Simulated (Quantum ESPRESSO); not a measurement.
# CaMn2P2 (P-3m1) in Quantum ESPRESSO: reference runs

How does CaMn2P2 come out in PBE? The cell is run as given and disturbed.

All numbers are computed with Quantum ESPRESSO 7.5; they aren't measurements. Logs are shortened: lines on timing, memory, paths and dates and some standing lists are left out, and cuts for length are marked.

**The experiment to reproduce.**

From “First-order transitions at the Neel temperatures of trigonal SrMn2P2 and CaMn2P2 single crystals containing corrugated-honeycomb Mn sublattices”, 2021, arxiv:2105.02394, for a bulk crystal of CaMn2P2: band gap 0.088 ± 0.001 eV (from transport).

How close the calculation comes is told below.

### 1 The structure

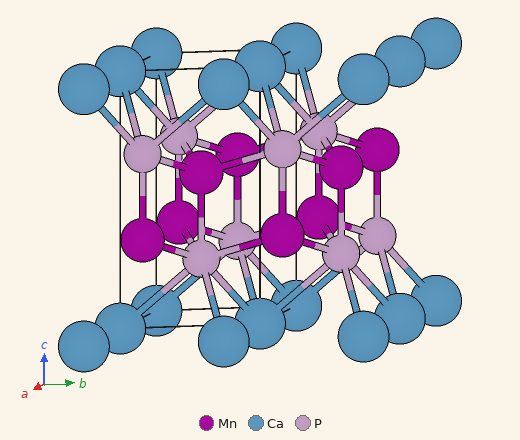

The structure, seen slightly off an axis (manganese purple, calcium blue, phosphorus pink).

The cell is a database's computed one.

### 2 Single point, PBE, collinear spin, ferromagnetic start

pw.in

```
&CONTROL
  calculation = 'scf'
  prefix = 'pwscf'
  outdir = './tmp'
  pseudo_dir = './pseudo'
  tprnfor = .true.
  tstress = .true.
  disk_io = 'low'
/
&SYSTEM
  ibrav = 0
  nat = 5
  ntyp = 3
  ecutwfc = 65
  ecutrho = 780
  nbnd = 37
  occupations = 'smearing'
  smearing = 'fd'
  degauss = 0.00367493
  nspin = 2
  starting_magnetization(1) = 0.2667
  starting_magnetization(2) = 0
  starting_magnetization(3) = 0
/
&ELECTRONS
  conv_thr = 1d-09
  electron_maxstep = 120
  mixing_beta = 0.3
/
ATOMIC_SPECIES
Mn    54.9380 mn_pbe_v1.5.uspp.F.UPF
Ca    40.0780 Ca_pbe_v1.uspp.F.UPF
P     30.9738 P.pbe-n-rrkjus_psl.1.0.0.UPF
CELL_PARAMETERS angstrom
   3.7945547274    0.0000000000    0.0000000000
  -1.8972773637    3.2861807900    0.0000000000
   0.0000000000    0.0000000000    6.7817440000
ATOMIC_POSITIONS crystal
Mn     0.6666666667    0.3333333333    0.3833500000
Mn     0.3333333333    0.6666666667    0.6166500000
Ca     0.0000000000    0.0000000000    0.0000000000
P      0.3333333333    0.6666666667    0.2819950000
P      0.6666666667    0.3333333333    0.7180050000
K_POINTS automatic
8 8 4 0 0 0
```

pp_density.in

```
&INPUTPP
  prefix = 'pwscf'
  outdir = './tmp'
  filplot = 'density.dat'
  plot_num = 0
/
&PLOT
  nfile = 1
  filepp(1) = 'density.dat'
  iflag = 3
  output_format = 6
  fileout = 'density.cube'
/
```

pp_potential.in

```
&INPUTPP
  prefix = 'pwscf'
  outdir = './tmp'
  filplot = 'potential.dat'
  plot_num = 11
/
&PLOT
  nfile = 1
  filepp(1) = 'potential.dat'
  iflag = 3
  output_format = 6
  fileout = 'potential.cube'
/
```

pp_spin.in

```
&INPUTPP
  prefix = 'pwscf'
  outdir = './tmp'
  filplot = 'spin.dat'
  plot_num = 6
/
&PLOT
  nfile = 1
  filepp(1) = 'spin.dat'
  iflag = 3
  output_format = 6
  fileout = 'spin.cube'
/
```

Potentials or basis: SSSP 1.3 efficiency PBE.

Command:

```bash
> OMP_NUM_THREADS=1 mpirun -n 2 pw.x -nk 2 -in pw.in > pw.out
> OMP_NUM_THREADS=1 mpirun -n 1 pp.x -in pp_density.in > pp_density.out
> OMP_NUM_THREADS=1 mpirun -n 1 pp.x -in pp_potential.in > pp_potential.out
> OMP_NUM_THREADS=1 mpirun -n 1 pp.x -in pp_spin.in > pp_spin.out
```

pw.out:

```text
This program is part of the open-source Quantum ESPRESSO suite
     for quantum simulation of materials; please cite
         "P. Giannozzi et al., J. Phys.:Condens. Matter 21 395502 (2009);
         "P. Giannozzi et al., J. Phys.:Condens. Matter 29 465901 (2017);
         "P. Giannozzi et al., J. Chem. Phys. 152 154105 (2020);
     in publications or presentations arising from this work. More details at

     Message from routine setup:
     using ibrav=0 with symmetry is DISCOURAGED, use correct ibrav instead

     K-points division:     npool     =       2
     Subspace diagonalization in iterative solution of the eigenvalue problem:
     a serial algorithm will be used

     G-vector sticks info
     --------------------
     sticks:   dense  smooth     PW     G-vecs:    dense   smooth      PW
     Sum        2749     925    265               209909    40469    6299

     Using Slab Decomposition

     bravais-lattice index     =            0
     lattice parameter (alat)  =       7.1707  a.u.
     unit-cell volume          =     570.6769 (a.u.)^3
     number of atoms/cell      =            5
     number of atomic types    =            3
     number of electrons       =        50.00
     number of Kohn-Sham states=           37
     kinetic-energy cutoff     =      65.0000  Ry
     charge density cutoff     =     780.0000  Ry
     scf convergence threshold =      1.0E-09
     mixing beta               =       0.3000
     number of iterations used =            8  plain     mixing
     Exchange-correlation= PBE
                           (   1   4   3   4   0   0   0)

     celldm(1)=   7.170669  celldm(2)=   0.000000  celldm(3)=   0.000000
     celldm(4)=   0.000000  celldm(5)=   0.000000  celldm(6)=   0.000000

     crystal axes: (cart. coord. in units of alat)
               a(1) = (   1.000000   0.000000   0.000000 )
               a(2) = (  -0.500000   0.866025   0.000000 )
               a(3) = (   0.000000   0.000000   1.787231 )

     reciprocal axes: (cart. coord. in units 2 pi/alat)
               b(1) = (  1.000000  0.577350 -0.000000 )
               b(2) = (  0.000000  1.154701  0.000000 )
               b(3) = (  0.000000 -0.000000  0.559525 )

     PseudoPot. # 1 for Mn read from file:
     mn_pbe_v1.5.uspp.F.UPF
     Pseudo is Ultrasoft + core correction, Zval = 15.0
     Generated by new atomic code, or converted to UPF format
     Using radial grid of  859 points,  6 beta functions with:
                l(1) =   0
                l(2) =   0
                l(3) =   1
                l(4) =   1
                l(5) =   2
                l(6) =   2
     Q(r) pseudized with  8 coefficients,  rinner =    0.950   0.950   0.950
                                                       0.950   0.950

     PseudoPot. # 2 for Ca read from file:
     Ca_pbe_v1.uspp.F.UPF
     Pseudo is Ultrasoft + core correction, Zval = 10.0
     Generated by new atomic code, or converted to UPF format
     Using radial grid of  845 points,  6 beta functions with:
                l(1) =   0
                l(2) =   0
                l(3) =   1
                l(4) =   1
                l(5) =   2
                l(6) =   2
     Q(r) pseudized with  8 coefficients,  rinner =    1.500   1.500   1.500
                                                       1.500   1.500

     PseudoPot. # 3 for P  read from file:
     P.pbe-n-rrkjus_psl.1.0.0.UPF
     Pseudo is Ultrasoft + core correction, Zval =  5.0
     Generated using "atomic" code by A. Dal Corso  v.5.1
     Using radial grid of 1147 points,  6 beta functions with:
                l(1) =   0
                l(2) =   0
                l(3) =   1
                l(4) =   1
                l(5) =   2
                l(6) =   2
     Q(r) pseudized with 0 coefficients

     atomic species   valence    mass     pseudopotential
     Mn               15.00    54.93800     Mn( 1.00)
     Ca               10.00    40.07800     Ca( 1.00)
     P                 5.00    30.97380     P ( 1.00)

     Starting magnetic structure
     atomic species   magnetization
     Mn              0.267
     Ca              0.000
     P               0.000

     12 Sym. Ops., with inversion, found

   Cartesian axes

     site n.     atom                  positions (alat units)
         1        Mn     tau(   1) = (   0.5000000   0.2886751   0.6851348  )
         2        Mn     tau(   2) = (  -0.0000000   0.5773503   1.1020957  )
         3        Ca     tau(   3) = (   0.0000000   0.0000000   0.0000000  )
         4        P      tau(   4) = (  -0.0000000   0.5773503   0.5039901  )
         5        P      tau(   5) = (   0.5000000   0.2886751   1.2832404  )

     number of k points=    35  Fermi-Dirac smearing, width (Ry)=  0.0037
                       cart. coord. in units 2pi/alat
        k(    1) = (   0.0000000   0.0000000   0.0000000), wk =   0.0039062
        k(    2) = (   0.0000000   0.0000000   0.1398812), wk =   0.0078125
        k(    3) = (   0.0000000   0.0000000  -0.2797625), wk =   0.0039062
        k(    4) = (   0.0000000   0.1443376   0.0000000), wk =   0.0234375
        k(    5) = (   0.0000000   0.1443376   0.1398812), wk =   0.0234375
        k(    6) = (   0.0000000   0.1443376  -0.2797625), wk =   0.0234375
[... 27 lines left out ...]
        k(   34) = (  -0.1250000   0.3608439  -0.1398812), wk =   0.0468750
        k(   35) = (  -0.1250000   0.5051815  -0.1398812), wk =   0.0468750

     Dense  grid:   209909 G-vectors     FFT dimensions: (  64,  64, 120)

     Smooth grid:    40469 G-vectors     FFT dimensions: (  40,  40,  72)

     Check: negative core charge=   -0.000008
     Generating pointlists ...
     new r_m :   0.2467 (alat units)  1.7691 (a.u.) for type    1
     new r_m :   0.3161 (alat units)  2.2669 (a.u.) for type    2
     new r_m :   0.2467 (alat units)  1.7691 (a.u.) for type    3

     Initial potential from superposition of free atoms

     starting charge      48.9941, renormalised to      50.0000
     Starting wfcs are   44 randomized atomic wfcs

     Self-consistent Calculation

     iteration #  1     ecut=    65.00 Ry     beta= 0.30
     Davidson diagonalization with overlap
     ethr =  1.00E-02,  avg # of iterations =  3.7

     total energy              =    -525.26938823 Ry
     estimated scf accuracy    <       1.66922628 Ry

     total magnetization       =     4.94 Bohr mag/cell
     absolute magnetization    =     5.41 Bohr mag/cell
[... 138 lines left out ...]
     total magnetization       =     3.95 Bohr mag/cell
     absolute magnetization    =     4.48 Bohr mag/cell

     iteration # 16     ecut=    65.00 Ry     beta= 0.30
     Davidson diagonalization with overlap
     ethr =  4.51E-12,  avg # of iterations =  3.5

     Magnetic moment per site  (integrated on atomic sphere of radius R)
     atom   1 (R=0.247)  charge= 12.8536  magn=  1.9014
     atom   2 (R=0.247)  charge= 12.8536  magn=  1.9014
     atom   3 (R=0.316)  charge=  8.3559  magn= -0.0015
     atom   4 (R=0.247)  charge=  2.6912  magn= -0.0806
     atom   5 (R=0.247)  charge=  2.6912  magn= -0.0806

     End of self-consistent calculation

 ------ SPIN UP ------------

          k = 0.0000 0.0000 0.0000 (  5031 PWs)   bands (ev):

   -69.1070 -69.0802 -37.9614 -37.9614 -37.8937 -37.8937 -37.7471 -37.6786
   -29.4249 -10.5198 -10.4176 -10.4176  -1.0066   0.3460   5.8181   7.0029
     7.0029   7.0969   7.3249   7.3249   9.0861   9.0861   9.7994  10.2536
    10.2536  12.4363  12.4363  13.0610  13.4439  13.7887  13.7887  14.6856
    14.6856  14.8609  15.4703  15.4703  15.7589

          k = 0.0000 0.0000 0.1399 (  5073 PWs)   bands (ev):
[... 97 lines left out ...]
   -69.0978 -69.0889 -37.9709 -37.9609 -37.9245 -37.8870 -37.7129 -37.6925
   -29.4089 -10.6056 -10.4724 -10.4592   0.4114   0.7812   5.5673   5.8709
     7.0940   7.6120   7.8513   8.0968   8.7648   8.9833   9.1469   9.5142
    10.1038  10.1350  10.2108  10.5287  11.4849  12.7242  13.9175  15.3618
    16.1179  16.1362  16.4698  16.6153  16.9307

          k = 0.0000-0.5774-0.2798 (  5060 PWs)   bands (ev):

   -69.0978 -69.0889 -37.9709 -37.9609 -37.9245 -37.8870 -37.7129 -37.6925
   -29.4089 -10.6054 -10.4725 -10.4592   0.3750   0.8331   5.4979   5.8021
     7.1393   7.6627   7.8852   8.0554   8.7386   9.0332   9.1661   9.4818
    10.1020  10.1170  10.1601  10.5966  12.0188  12.9349  13.3647  15.2757
    15.7197  15.7361  16.4749  16.6124  16.8511

          k = 0.1250 0.2165 0.0000 (  5047 PWs)   bands (ev):

   -69.1043 -69.0827 -37.9659 -37.9613 -37.9061 -37.8907 -37.7351 -37.6819
   -29.4186 -10.5012 -10.4903 -10.4373  -0.5548   0.5359   6.1699   6.6548
     6.7034   7.2012   7.4641   7.5547   8.9042   9.0819   9.5396   9.9769
    10.0571  11.0318  11.8069  11.8537  12.3335  13.1889  13.7772  15.0612
    15.2344  15.2762  16.3610  16.7159  17.3499
[... 147 lines left out ...]
   -69.0978 -69.0889 -37.9731 -37.9572 -37.9265 -37.8865 -37.7130 -37.6924
   -29.4089 -10.5904 -10.4750 -10.4722   0.4251   0.7458   5.7483   6.0395
     7.0335   7.4175   7.8123   8.0320   8.6507   8.9543   9.1754   9.4904
     9.8046  10.0456  10.4795  10.7688  11.3560  12.5153  14.3648  15.1527
    15.8383  16.4927  16.6937  17.1565  17.3307

 ------ SPIN DOWN ----------

          k = 0.0000 0.0000 0.0000 (  5031 PWs)   bands (ev):

   -66.8346 -66.8053 -35.7427 -35.6673 -35.6454 -35.6454 -35.5698 -35.5698
   -29.4259 -10.5339 -10.4124 -10.4124  -0.9983   0.3431   5.8828   7.8486
     7.9195   7.9195   8.1103   8.1103  10.3645  10.3645  11.6655  11.9143
    11.9143  13.2457  13.5096  13.5096  14.2324  14.6180  14.6180  14.7481
    14.7481  14.9707  15.9553  15.9553  16.5689

          k = 0.0000 0.0000 0.1399 (  5073 PWs)   bands (ev):
[... 97 lines left out ...]
   -66.8245 -66.8148 -35.7357 -35.7230 -35.6562 -35.6049 -35.5738 -35.5624
   -29.4100 -10.6006 -10.4862 -10.4541   0.3898   0.7541   5.7858   6.1250
     7.7011   8.0455   8.2245   8.5612  10.0199  10.1090  10.6956  11.0515
    11.7233  11.7829  11.9834  12.0976  12.6934  13.8080  14.6223  15.9181
    16.3382  16.4784  16.5421  16.8425  17.1373

          k = 0.0000-0.5774-0.2798 (  5060 PWs)   bands (ev):

   -66.8245 -66.8148 -35.7357 -35.7230 -35.6562 -35.6049 -35.5738 -35.5625
   -29.4100 -10.6005 -10.4862 -10.4541   0.3519   0.8068   5.7511   5.9954
     7.8067   8.1028   8.3189   8.4643  10.0790  10.1567  10.6888  10.9155
    11.6836  11.7791  12.1358  12.1402  13.0248  14.0531  14.0851  15.8918
    15.9206  16.1247  16.4808  16.8706  17.3276

          k = 0.1250 0.2165 0.0000 (  5047 PWs)   bands (ev):

   -66.8316 -66.8081 -35.7416 -35.6950 -35.6504 -35.6215 -35.5717 -35.5664
   -29.4196 -10.5151 -10.4852 -10.4322  -0.5556   0.5243   6.3300   7.2304
     7.2519   7.9742   8.1720   8.2156  10.1835  10.2982  10.9946  11.7571
    11.8674  12.3325  12.7616  13.3468  13.4275  14.1275  14.1855  15.3874
    15.4327  15.5883  16.5771  16.7965  17.7774
[... 147 lines left out ...]
   -66.8245 -66.8148 -35.7361 -35.7220 -35.6582 -35.6020 -35.5760 -35.5619
   -29.4100 -10.5855 -10.4864 -10.4696   0.4051   0.7183   6.0082   6.2915
     7.4895   7.8897   8.1958   8.3777   9.9006  10.2489  10.5199  11.0819
    11.6618  11.8581  12.0783  12.3641  12.5826  13.7432  14.9479  15.4716
    16.0966  16.5705  16.9508  17.4175  17.4787

     the Fermi energy is    11.0348 ev

!    total energy              =    -525.68974569 Ry
     estimated scf accuracy    <          7.4E-10 Ry
     smearing contrib. (-TS)   =      -0.00209217 Ry
     internal energy E=F+TS    =    -525.68765353 Ry

     The total energy is F=E-TS. E is the sum of the following terms:
     one-electron contribution =    -340.26399955 Ry
     hartree contribution      =     188.77456845 Ry
     xc contribution           =     -74.02711480 Ry
     ewald contribution        =    -300.17110763 Ry

     total magnetization       =     3.95 Bohr mag/cell
     absolute magnetization    =     4.48 Bohr mag/cell

     convergence has been achieved in  16 iterations

     Forces acting on atoms (cartesian axes, Ry/au):

     atom    1 type  1   force =     0.00000000    0.00000000    0.00120085
     atom    2 type  1   force =    -0.00000000   -0.00000000   -0.00120085
     atom    3 type  2   force =     0.00000000   -0.00000000    0.00000000
     atom    4 type  3   force =     0.00000000    0.00000000   -0.00015953
     atom    5 type  3   force =     0.00000000    0.00000000    0.00015953

     Total force =     0.001713     Total SCF correction =     0.000088

     Computing stress (Cartesian axis) and pressure

          total   stress  (Ry/bohr**3)                   (kbar)     P=       -2.22
  -0.00001076  -0.00000000   0.00000000           -1.58       -0.00        0.00
   0.00000000  -0.00001076   0.00000000            0.00       -1.58        0.00
   0.00000000   0.00000000  -0.00002377            0.00        0.00       -3.50

=------------------------------------------------------------------------------=
   JOB DONE.
=------------------------------------------------------------------------------=
```

Wall time 4.5 min (2 MPI ranks of Arm Neoverse V1, shared host); peak memory 1.2 GiB.

What came out:

- Free energy: -7152.3734 eV
- Pressure: -0.2 GPa
- Largest force: 0.031 eV/Å
- Band gap on the k mesh: none (metal or under the smearing width)
- Net moment: 3.95 μB per cell
- Absolute moment: 4.48 μB per cell
- Site moments: Mn +1.90; Ca -0.00; P -0.08 μB
- Valence electrons inside the program's atomic spheres: Mn 12.85; Ca 8.36; P 2.69

Forces in eV/Å, atoms in the order of the input:
```
Mn   0.000  0.000  0.031
Mn   0.000  0.000 -0.031
Ca   0.000  0.000  0.000
P    0.000  0.000 -0.004
P    0.000  0.000  0.004
```

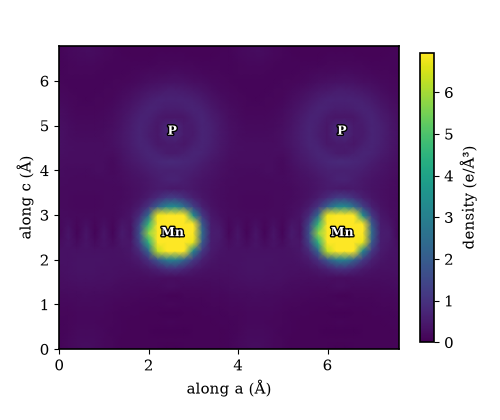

Electron density as the program wrote it (valence pseudo-density) in the ac plane at y = 0.333 (fractional), which holds Mn and P.

Caveat: only a ferromagnetic start was run, and an antiferromagnetic order may lie lower in energy.

### 3 Single point, PBE, collinear spin, ferromagnetic start (atoms moved at random, drawn with an rms of 0.05 Å)

pw.in: that of step 2 with these lines changed.

```diff
@@ -7,3 +7,3 @@
   tstress = .true.
-  disk_io = 'low'
+  disk_io = 'nowf'
 /
@@ -38,7 +38,7 @@
 ATOMIC_POSITIONS crystal
-Mn     0.6666666667    0.3333333333    0.3833500000
-Mn     0.3333333333    0.6666666667    0.6166500000
-Ca     0.0000000000    0.0000000000    0.0000000000
-P      0.3333333333    0.6666666667    0.2819950000
-P      0.6666666667    0.3333333333    0.7180050000
+Mn     0.6759300000    0.3261750000    0.3868330000
+Mn     0.3465630000    0.6819980000    0.6143520000
+Ca    -0.0289380000   -0.0164530000    0.0016910000
+P      0.3401900000    0.6568830000    0.2783470000
+P      0.6520810000    0.3185160000    0.7169230000
 K_POINTS automatic
```

Potentials or basis: SSSP 1.3 efficiency PBE.

Command:

```bash
> OMP_NUM_THREADS=1 mpirun -n 2 pw.x -nk 2 -in pw.in > pw.out
```

Wall time 18 min (2 MPI ranks of Arm Neoverse V1, shared host); peak memory 1.7 GiB.

Results (log left out):

| Property | Result |
| --- | --- |
| Free energy | -7152.2743 eV |
| Pressure | 0.3 GPa |
| Largest force | 1.251 eV/Å |
| Band gap on the k mesh | none (metal or under the smearing width) |
| Net moment | 3.94 μB per cell |
| Absolute moment | 4.48 μB per cell |
| Site moments | Mn +1.91, +1.84; Ca -0.00; P -0.08 μB |
| Valence electrons inside the program's atomic spheres | Mn 12.70; Ca 8.24; P 2.50, 2.52 |

Forces on the atoms (eV/Å):
```
Mn  -0.164  0.057 -0.442
Mn  -0.317 -1.210  0.029
Ca   0.417  0.123 -0.142
P   -0.192  0.061  0.285
P    0.256  0.969  0.270
```

Stress tensor (GPa, compression positive):
```
-1.38 -0.20 -0.03
-0.20  1.50  0.41
-0.03  0.41  0.86
```

Levels at points of the mesh, in eV from the Fermi level:
Spin up:
```tsv
k point	band 24	band 25	band 26	band 27	band 28	band 29	band 30	band 31
(0.00, 0.00, 0.00)	-0.77	-0.74	1.32	1.38	1.98	2.37	2.64	2.73
(0.00, 0.00, -0.50)	-0.86	-0.82	0.45	1.41	1.52	2.04	2.17	3.72
(0.00, -0.50, 0.00)	-1.48	-0.96	-0.89	-0.86	-0.68	0.19	1.47	3.14
(0.00, -0.50, -0.50)	-1.57	-1.06	-0.95	-0.84	-0.40	0.82	1.83	2.42
(0.50, -0.50, 0.00)	-1.42	-0.91	-0.83	-0.66	-0.66	0.09	1.52	3.23
(-0.50, 0.00, 0.00)	-1.44	-0.91	-0.81	-0.63	-0.59	0.14	1.58	3.19
(0.50, -0.50, -0.50)	-1.55	-0.94	-0.84	-0.76	-0.47	0.95	1.93	2.33
(-0.50, 0.00, -0.50)	-1.57	-0.93	-0.82	-0.74	-0.44	1.00	1.98	2.36
```
Spin down:
| k point | band 20 | band 21 | band 22 | band 23 | band 24 | band 25 | band 26 | band 27 |
| --- | --- | --- | --- | --- | --- | --- | --- | --- |
| (0.00, 0.00, 0.00) | -2.83 | -0.80 | -0.54 | 0.71 | 0.88 | 0.90 | 2.16 | 2.39 |
| (0.00, 0.00, -0.50) | -2.69 | -0.64 | -0.36 | 0.68 | 0.71 | 0.80 | 1.24 | 2.00 |
| (0.00, -0.50, 0.00) | -2.33 | -1.13 | -0.81 | -0.38 | 0.23 | 0.37 | 0.58 | 0.96 |
| (0.00, -0.50, -0.50) | -2.47 | -0.91 | -0.88 | -0.38 | -0.19 | 0.50 | 0.71 | 1.08 |
| (0.50, -0.50, 0.00) | -2.38 | -1.15 | -0.95 | -0.29 | 0.34 | 0.35 | 0.81 | 1.02 |
| (-0.50, 0.00, 0.00) | -2.43 | -1.12 | -0.94 | -0.30 | 0.32 | 0.47 | 0.82 | 1.07 |
| (0.50, -0.50, -0.50) | -2.54 | -1.00 | -0.91 | -0.35 | -0.12 | 0.71 | 0.82 | 1.13 |
| (-0.50, 0.00, -0.50) | -2.55 | -1.00 | -0.83 | -0.36 | -0.04 | 0.71 | 0.87 | 1.13 |

Caveat: only a ferromagnetic start was run, and an antiferromagnetic order may lie lower in energy.

### 4 Against experiment

Step 2. A measured gap of CaMn2P2 is 0.088 eV (from transport; “First-order transitions at the Neel temperatures of trigonal SrMn2P2 and CaMn2P2 single crystals containing corrugated-honeycomb Mn sublattices”, 2021, arxiv:2105.02394); the calculated 0.00 eV misses it by -0.09 eV. The value is that of PBE on a finite k mesh, which can miss the band edges, without temperature or zero-point motion. Semilocal functionals fall short of measured gaps as a rule. The run's magnetic order (collinear spin, ferromagnetic start) needn't be the measured crystal's. The cell is a database's relaxed one, not the measured one, which moves gaps too.
